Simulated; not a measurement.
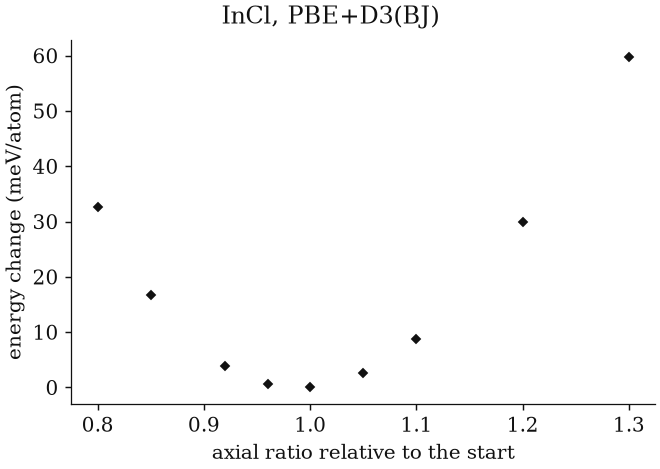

The picture above shows the energy change against relative axial ratio for InCl, space group Cmcm (No. 63).

The given structure:
```yaml
crystal:
  lattice:
    - [2.16344, -6.10764, 0.00000]
    - [2.16344, 6.10764, 0.00000]
    - [0.00000, 0.00000, 4.43370]
  atoms:
    - { symbol: In, position: [0.39030, 0.60970, 0.75000] }
    - { symbol: In, position: [0.60970, 0.39030, 0.25000] }
    - { symbol: Cl, position: [0.84043, 0.15957, 0.25000] }
    - { symbol: Cl, position: [0.15957, 0.84043, 0.75000] }
```

How it was computed, with an electronic-structure code: deformation of a crystal at fixed volume, lengths along the axis scaled against those across it, fractional coordinates fixed, by plane-wave density functional theory with PAW datasets, free energies less that of the undisturbed cell; scalar-relativistic. Level: PBE with D3(BJ), no spin polarisation.

wave cutoff 420 eV; k mesh 8×8×8; occupations Gaussian; smearing width 0.05 eV; k shift (0, 0, 0) (mesh steps); start as given; path axial; axis direction (0, 0, 1) (Cartesian unit vector).

> At which relative axial ratio is the energy change least?

The lowest computed point is at relative axial ratio 1.00 (0.00 meV/atom), in a single well.

Note: reference crystal is not relaxed; the atomic fractions, and in a volume scan the shape, are frozen while scaling, which makes layered, chain and framework solids too stiff.

Cost: 9 of the runs behind this (PBE+D3(BJ) single point; inputs of 4 atoms) took 7.5 to 9.1 s of wall time each (median 8 s), on one thread (processor not recorded). Launch command: `dft run input.yaml --threads 1 --pin off --max-ram 1228MiB --backend cpu --events-out ev --progress --plain --runs-dir out`. The program was a development build.
